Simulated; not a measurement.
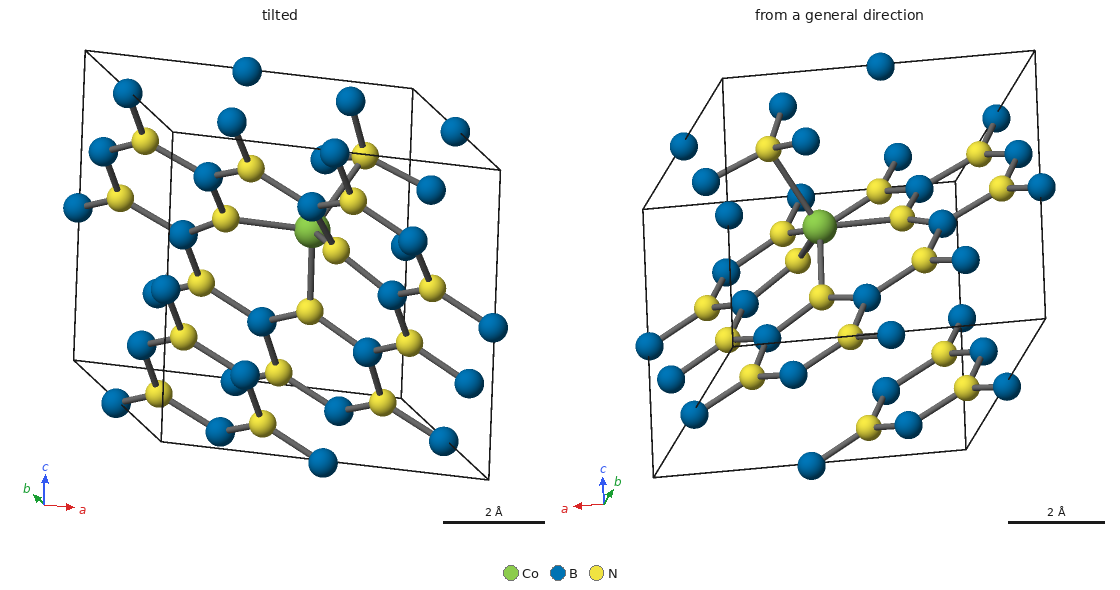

An orthographic ball-and-stick view of the structure, slightly off an axis and from a general direction. The supercell is outlined; an atom on or near a face, edge or corner is repeated at each equivalent position. The host is BN, in a cell of 32 sites, and the cell carries a charge of +1.

Spot the defect.

Answer. Cobalt on a boron site (a substitutional impurity). It is bonded to four N in a distorted tetrahedral arrangement at about 1.8 to 2.1 Å.

Electronic-structure method: DFT PBE+D3(BJ), scalar-relativistic, plane waves, PAW. Parameters: plane-wave cutoff 420 eV, a 2×2×2 mesh of k-points, Gaussian smearing of 0.01 eV, collinear spins.

Does the calculation give a net moment?

Answer. Yes, a net moment of 1.0 μB per cell in this solution.

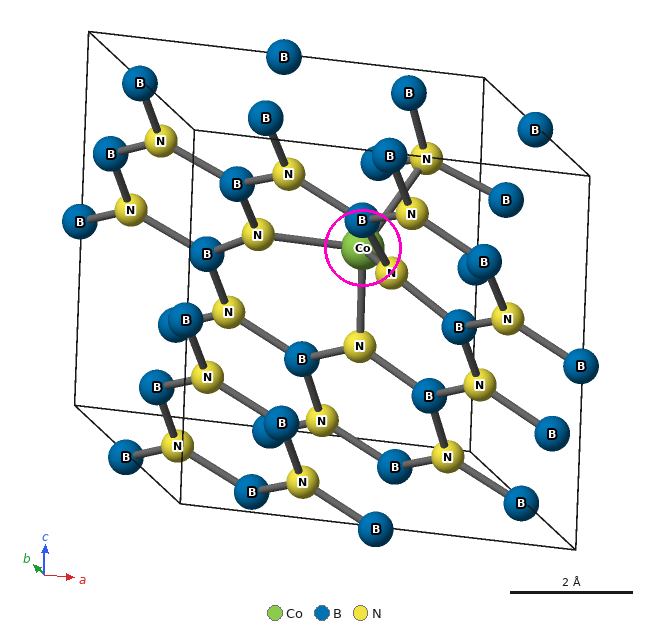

The same cell with a ring at the defect's site.

The atoms were relaxed in the host's cell with the program, DFT PBE+D3(BJ), scalar-relativistic, plane waves, PAW.

Cost: the PBE+D3(BJ) relaxation behind this (32 atoms in its input) took 28 s on 4 threads of Arm Neoverse V2, with a peak memory of 0.95 GiB. Command: `dft run input.yaml --threads 4 --pin off --max-ram 10240MiB --backend cpu --events-out ev --progress --plain --runs-dir out`. The machine was shared, so the time is rough. The program was a development build.
